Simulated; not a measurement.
# LiAl18As18 (cell with a defect): what the fields show

```yaml
crystal:
  lattice:
    - [0.00000, -7.00035, -6.64117]
    - [-6.06248, 3.50017, -6.64117]
    - [6.06248, 3.50017, -6.64117]
  atoms:
    - { symbol: Al, position: [0.44088, 0.44197, 0.10707] }
    - { symbol: Al, position: [0.11342, 0.76923, 0.11438] }
    - { symbol: Al, position: [0.44088, 0.10716, 0.44186] }
    - { symbol: Al, position: [0.44055, 0.77595, 0.77584] }
    - { symbol: Al, position: [0.10608, 0.44198, 0.44187] }
    - { symbol: Al, position: [0.76809, 0.11446, 0.11439] }
    - { symbol: Al, position: [0.77487, 0.77595, 0.44153] }
    - { symbol: Al, position: [0.11341, 0.11449, 0.76909] }
    - { symbol: Al, position: [0.77487, 0.44161, 0.77588] }
    - { symbol: Al, position: [0.38164, 0.05386, 0.05374] }
    - { symbol: Al, position: [0.05275, 0.38269, 0.05376] }
    - { symbol: Al, position: [0.38671, 0.71993, 0.38770] }
    - { symbol: Al, position: [0.38671, 0.38782, 0.71981] }
    - { symbol: Al, position: [0.05275, 0.05385, 0.38261] }
    - { symbol: Al, position: [0.71657, 0.71767, 0.05501] }
    - { symbol: Al, position: [0.71883, 0.38780, 0.38770] }
    - { symbol: Al, position: [0.05402, 0.71767, 0.71758] }
    - { symbol: Al, position: [0.71658, 0.05508, 0.71758] }
    - { symbol: As, position: [0.31624, 0.31735, 0.98311] }
    - { symbol: As, position: [0.98343, 0.64905, 0.98445] }
    - { symbol: As, position: [0.31625, 0.98322, 0.31722] }
    - { symbol: As, position: [0.31716, 0.65106, 0.65094] }
    - { symbol: As, position: [0.98212, 0.31734, 0.31726] }
    - { symbol: As, position: [0.64796, 0.98452, 0.98442] }
    - { symbol: As, position: [0.64995, 0.65105, 0.31817] }
    - { symbol: As, position: [0.98343, 0.98453, 0.64895] }
    - { symbol: As, position: [0.64996, 0.31827, 0.65094] }
    - { symbol: As, position: [0.25766, 0.92817, 0.92804] }
    - { symbol: As, position: [0.92707, 0.25870, 0.92807] }
    - { symbol: As, position: [0.26380, 0.59151, 0.26478] }
    - { symbol: As, position: [0.26381, 0.26489, 0.59140] }
    - { symbol: As, position: [0.92706, 0.92815, 0.25863] }
    - { symbol: As, position: [0.59374, 0.59483, 0.92765] }
    - { symbol: As, position: [0.59042, 0.26488, 0.26479] }
    - { symbol: As, position: [0.92666, 0.59482, 0.59475] }
    - { symbol: As, position: [0.59375, 0.92775, 0.59472] }
    - { symbol: Li, position: [0.92855, 0.92966, 0.92953] }
```

Spin-polarised.

Computed with an electronic-structure code, DFT PBE, scalar-relativistic, plane waves, PAW.

Core electrons are frozen (PAW), and the valence fields are smoothed inside the atomic spheres.

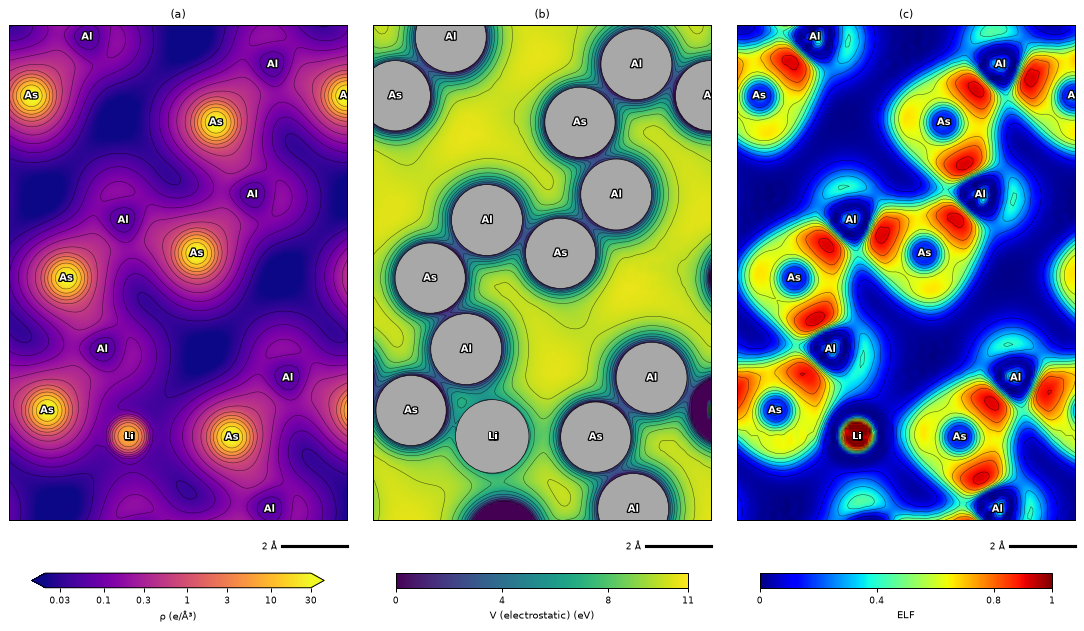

Figure 1. (a) valence electron density; (b) electrostatic potential energy of an electron; (c) ELF on the (011̄) plane of the calculation cell. Grey discs cover the atomic cores in the potential map.

Q: Interpret the plot.

A:
- Atoms in the plane: Al, As and Li.
- Al–As (2.44 Å): ρ at the midpoint is about 0.49 e/Å³; the ELF peaks at about 0.95 between the atoms; a shared electron pair.
- Li–As (2.61 Å): ρ at the midpoint is about 0.23 e/Å³; the ELF is about 0.60 at the midpoint.
- Al–As (2.48 Å): ρ at the midpoint is about 0.46 e/Å³; the ELF peaks at about 0.90 between the atoms: a shared electron pair.
- Al–As (2.52 Å): ρ at the midpoint is about 0.43 e/Å³; the ELF peaks at about 0.90 between the atoms.
- Between the atoms the lowest density in this plane is 0.01 e/Å³.
- The features right at Li lie inside the PAW spheres, where the map follows smoothed inner orbitals and isn't to be read closely.
- Outside the cores the potential energy rises away from the atoms and is highest about 2.4 Å from the nearest atoms; its zero is arbitrary.

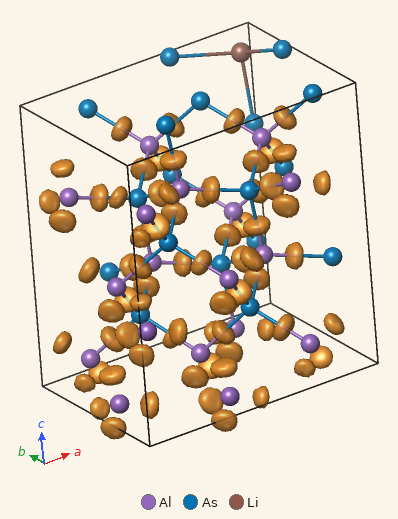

Figure 2. Isosurface of the electron localisation function at 0.85 (orange), seen slightly off an axis. Only the valence region is drawn (cores and ρ < 0.01 e/Å³ removed). Sticks mark near contacts.

Q: Identify the bonds, lone pairs and shells in this picture.

A: The ELF exceeds this value in 72 regions between bonded Al–As atoms (shared pairs), counted in one cell of 37 atoms. Regions shared between cells count once.

The PBE relaxation behind this (37 atoms in its input) needed 8.5 min (wall time) on 4 threads of Intel Xeon at 2.8 GHz (Skylake/Cascade Lake), with a peak memory of 3.7 GiB. The command was `dft run input.yaml --threads 4 --pin off --max-ram 10240MiB --backend cpu --events-out ev --progress --plain --runs-dir out`. The host was shared, and the program was a development build.
